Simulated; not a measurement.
A periodic structure is given below.

```
Dy Cu
1.0
     3.46000    0.00000    0.00000
     0.00000    3.46000    0.00000
     0.00000    0.00000    3.46000
Dy Cu
1 1
Direct
  0.50000 0.50000 0.50000
  0.99499 0.99499 0.99499
```

### What crystal do these data define?

The solid is DyCu. Strictly the space group is R3m (No. 160, within 0.01 Å). It is a distorted form of a primitive cubic structure, space group Pm-3m (No. 221) within 0.25 Å: caesium chloride (CsCl, B2) type. Cell content: 1 Dy, 1 Cu, that is 1 formula unit. About every Dy there are eight Cu in a cubic arrangement at 2.97 to 3.03 Å. The Cu atoms are each bonded to eight Dy in a cubic arrangement at 2.97 to 3.03 Å. The bonds build a three-dimensional framework.

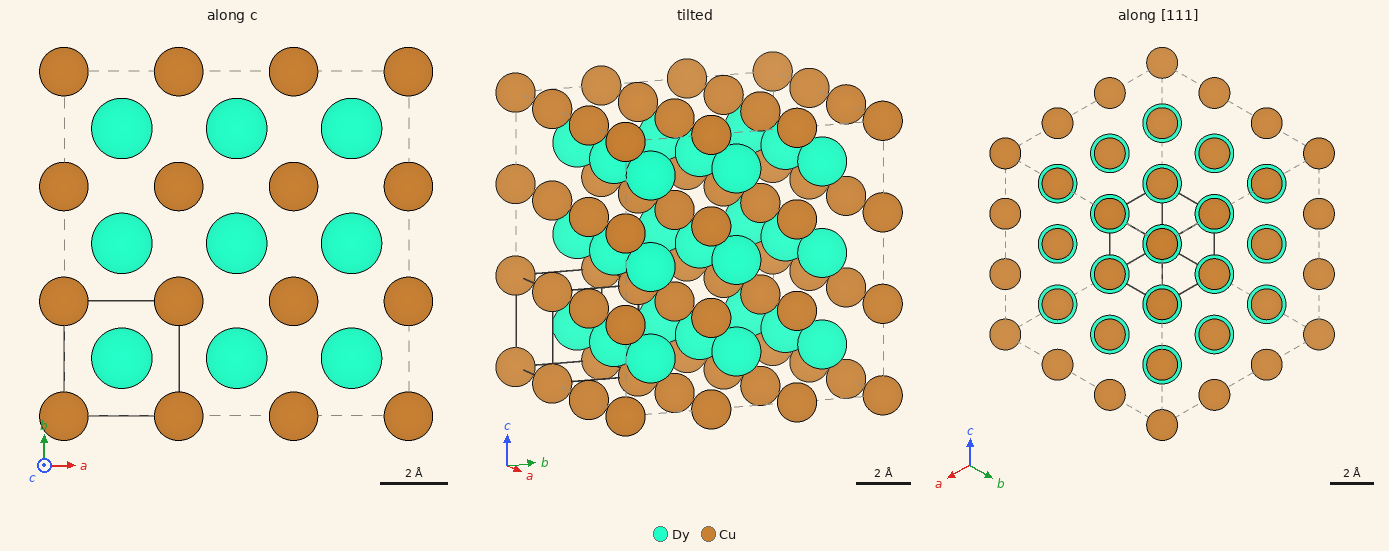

Shown here is a spheres-only view of the crystal, taken along the c axis, slightly off an axis and along [111]. The solid frame is a single unit cell within a 3×3×3 block.

The structure comes from a structure as deposited in the Crystallography Open Database. The cell was then strained or its atoms displaced on purpose. It went into a calculation with the program.

Run time: the run behind this (2 atoms in its input) needed 4 min of wall time on one thread (processor not recorded). The program was a development build.
